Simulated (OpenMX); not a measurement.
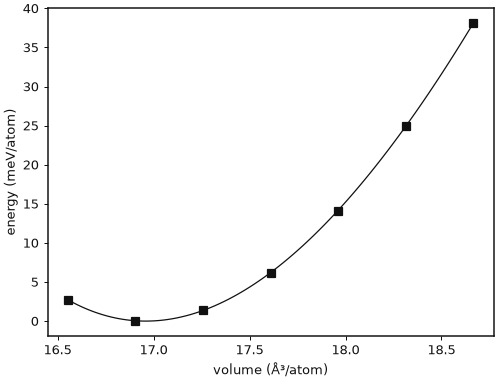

The figure shows the energy against volume.

How it was computed, with OpenMX 3.8.5: DFT in numerical atomic orbitals with pseudopotentials, no spin polarisation; energies at scaled volumes of the given cell, shape and fractions fixed, counted from the fit's minimum, third-order Birch-Murnaghan fit. Level: LDA.

For which of these solids was it computed?
A. Te₂Pt, P-3m1 (No. 164)
B. MgS, Fm-3m (No. 225)
C. MgO, Fm-3m (No. 225)

B, MgS: energy from 0.02 meV/atom to 38.09 meV/atom, V0 16.96 Å³/atom, B0 85.8 GPa. The others give: Te₂Pt, energy from −0.02 meV/atom to 97.23 meV/atom, V0 25.09 Å³/atom, B0 111 GPa; MgO, energy from 0.11 meV/atom to 17.45 meV/atom, V0 9.166 Å³/atom, B0 154 GPa.

For Te₂Pt, limits of the calculation: few d functions beyond semicore; spin-orbit coupling left out, heavy elements; the atomic fractions, and in a volume scan the shape, are frozen while scaling, which makes layered, chain and framework solids too stiff.

Timing: 21 of the runs behind this (LDA single point; inputs of 2 to 3 atoms) took 66 s to 4.4 min of wall time each (median 3.5 min), on one thread of Arm Neoverse V1 or Intel Xeon Platinum 8259CL (Skylake/Cascade Lake). Launch command of the longest: `openmx MgO.dat -nt 1 > MgO.std`. The hosts were shared, so the times are rough.
